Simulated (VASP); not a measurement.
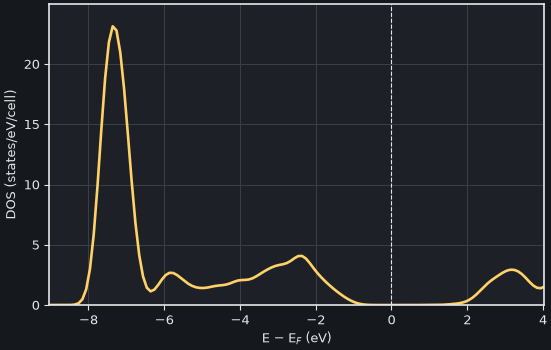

Density of states. Energies are counted from the Fermi level, put mid-gap where there is a gap. The DOS curve is built from the levels of the k mesh with Gaussians 0.55 eV wide, which also blur the band edges; ripples of that width can come from the mesh.

System: wurtzite ZnS, space group P6_3mc (No. 186), 4 atoms in the cell.

```cif
data_structure
_symmetry_space_group_name_H-M 'P6_3mc'
_symmetry_Int_Tables_number 186
_cell_length_a 3.7856
_cell_length_b 3.7856
_cell_length_c 6.2125
_cell_angle_alpha 90.000
_cell_angle_beta 90.000
_cell_angle_gamma 120.000
_cell_volume 77.10
loop_
_atom_site_label
_atom_site_type_symbol
_atom_site_symmetry_multiplicity
_atom_site_Wyckoff_symbol
_atom_site_fract_x
_atom_site_fract_y
_atom_site_fract_z
_atom_site_occupancy
Zn1 Zn 2 b 0.33333 0.66667 0.00541 1
S1 S 2 b 0.33333 0.66667 0.37959 1
```

Method: LDA, VASP PAW LDA potentials, release 64 (Zn, S), no spin polarisation, no spin-orbit coupling, 9×9×5 k mesh, 520 eV cutoff, Gaussian smearing of 0.03 eV (VASP 6.6.1).

> Is there a gap at the Fermi level, and how wide?

There is a gap; over the k points computed it is 2.06 eV (direct to within 0.02 eV).

> Where is the tallest peak of the filled states in the window?

Within the window shown, the tallest peak of the filled states lies 6.3 eV under the valence-band top, at about 23 states per eV and cell.

LDA, GGA and most meta-GGA functionals understate gaps. The usual form of ZnS is zincblende, though both occur. The cell was relaxed beforehand with PBEsol.

Cost: the LDA band structure behind this (4 atoms in its input) took 80 s on one MPI rank of Intel Xeon 6975P-C (Granite Rapids). The command was `mpirun -np 1 vasp_std > vasp.out`. The host was shared, so the time is rough.
